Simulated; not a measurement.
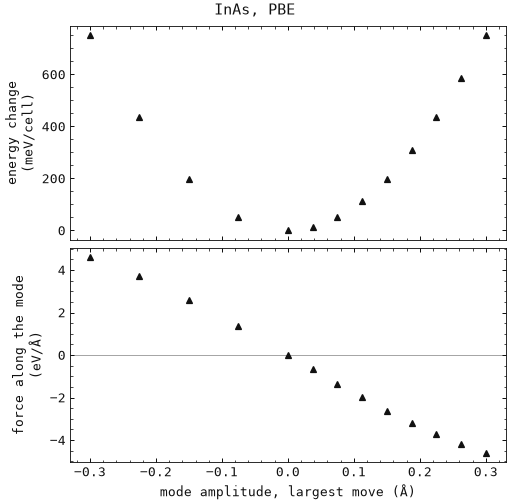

Computed with an electronic-structure code: a normal mode of the cell frozen into a crystal at growing amplitude, by plane-wave density functional theory with PAW datasets, free energies less that of the undisturbed cell; scalar-relativistic. Level: PBE, no spin polarisation.

```tsv
setting	value
wave cutoff	420 eV
k mesh	16×16×16
occupations	Gaussian
smearing width	0.15 eV
k shift	(0, 0, 0) (mesh steps)
start	relaxed
```

The given structure:
```
CELL_PARAMETERS angstrom
0.00000 3.09338 3.09338
3.09338 0.00000 3.09338
3.09338 3.09338 0.00000
ATOMIC_POSITIONS crystal
In 0.00000 0.00000 0.00000
As 0.75000 0.75000 0.75000
```

Displacement pattern for amplitude 1 (x, y, z for each atom, in the order of the cell):
| atom | x | y | z |
| --- | --- | --- | --- |
| In1 | 0.00 | −0.65 | 0.00 |
| As2 | 0.00 | 1.00 | 0.00 |

**Figure.** Energy change and force along the mode against mode amplitude for InAs, space group F-43m (No. 216).

The points at mode amplitude −0.225, −0.075, 0.15 and 0.3 follow from computed ones by symmetry.

The energy rises on both sides of the starting structure, which is therefore the lowest of these points. The energy change is 750.2 meV/cell at mode amplitude −0.3000 Å and 750.2 meV/cell at 0.3000 Å; the lowest computed point is at mode amplitude 0.0000 Å (0.0 meV/cell). The force along the mode falls from 4.59 eV/Å at mode amplitude −0.3000 Å to −4.59 eV/Å at 0.3000 Å, and changes sign near 0.000 Å. The harmonic force constant k (E = k x²/2 near the start) is 18.1 eV/Å². The phonon wavenumber is 199 cm⁻¹.

Timing: 9 of the runs behind this (PBE single point; inputs of 2 atoms) took 6.9 to 31 s of wall time each (median 29 s), on 1 to 2 threads of AMD EPYC 9R45 (Zen 5) or Intel Xeon Platinum 8375C (Ice Lake). Launch command of the longest: `dft run input.yaml --threads 2 --pin off --max-ram 5120MiB --backend cpu --events-out ev --progress --plain --runs-dir out`. The hosts were shared with other jobs. The program was a development build.
